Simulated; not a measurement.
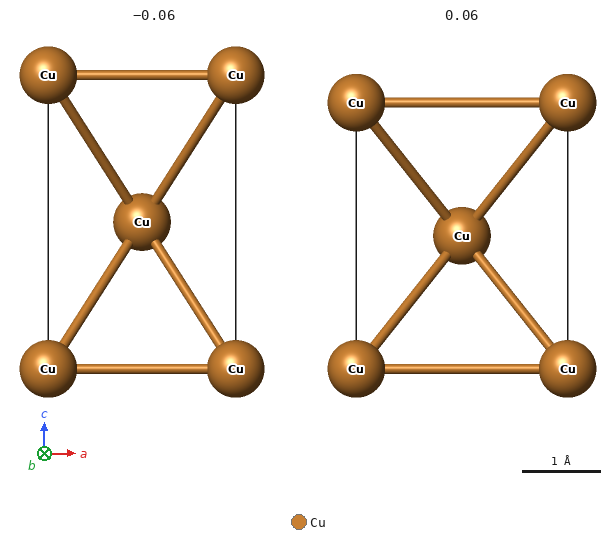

Solid Cu (set up in Fm-3m), under uniaxial strain along a (b, c relaxed, atoms fixed by symmetry), with energies (extrapolated to zero smearing) counted from the relaxed crystal, which is the row at zero; the cubic crystal is set up in a tetragonal cell with a = a(cubic)/√2 and c = a(cubic). The picture shows the first and the last member. A ball-and-stick model of the cell of the calculation, seen along the b axis.

Computed with an electronic-structure code: DFT PBE, scalar-relativistic, plane waves, PAW. Settings: plane-wave cutoff 420 eV; k-point mesh 20 × 20 × 14; occupations gaussian; smearing width 0.1 eV; no spin polarisation; force threshold 0.008 eV/Å.

```json
{"strain": "−0.06", "energy (meV/atom)": "27.28", "a (Å)": "2.413", "b (Å)": "2.557", "c (Å)": "3.783"}
{"strain": "−0.04", "energy (meV/atom)": "11.49", "a (Å)": "2.464", "b (Å)": "2.560", "c (Å)": "3.733"}
{"strain": "−0.02", "energy (meV/atom)": "?", "a (Å)": "?", "b (Å)": "?", "c (Å)": "?"}
{"strain": "0.0", "energy (meV/atom)": "0.00", "a (Å)": "2.567", "b (Å)": "2.567", "c (Å)": "3.630"}
{"strain": "0.02", "energy (meV/atom)": "1.78", "a (Å)": "2.618", "b (Å)": "2.577", "c (Å)": "3.567"}
{"strain": "0.04", "energy (meV/atom)": "7.07", "a (Å)": "2.669", "b (Å)": "2.585", "c (Å)": "3.506"}
{"strain": "0.06", "energy (meV/atom)": "13.39", "a (Å)": "2.721", "b (Å)": "2.597", "c (Å)": "3.429"}
```

Fill in the missing row.

Answer. A parabola through three neighbouring rows (−0.06, −0.04, 0.0) gives, with Lagrange weights, (−0.3333)(27.28) + (1.0000)(11.49) + (0.3333)(0.00) = 2.40 meV/atom. The calculation gives 2.84 meV/atom (a = 2.515 Å, b = 2.565 Å, c = 3.677 Å). The estimate is 0.44 meV/atom too low. From the first member to the last: Cu–Cu 2.413 → 2.721 Å, Cu–Cu 2.557 → 2.597 Å, Cu–Cu 2.582 → 2.545 Å.

The whole series:

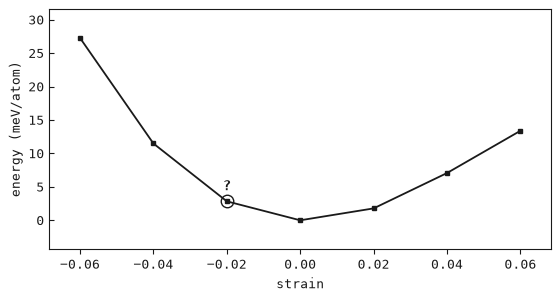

Wall-clock times with 2 atoms in the input, where recorded: PBE single point, 17 s; PBE cell relaxation (6 runs), 2.2 to 3.5 min each. They ran on one thread of AMD EPYC 7R43 (Zen 3). Launch command: `dft run input.yaml --threads 1 --pin off --max-ram 2560MiB --backend cpu --events-out ev --progress --plain --runs-dir out`. This isn't a like-for-like benchmark. The hosts were shared with other jobs. The program was a development build.
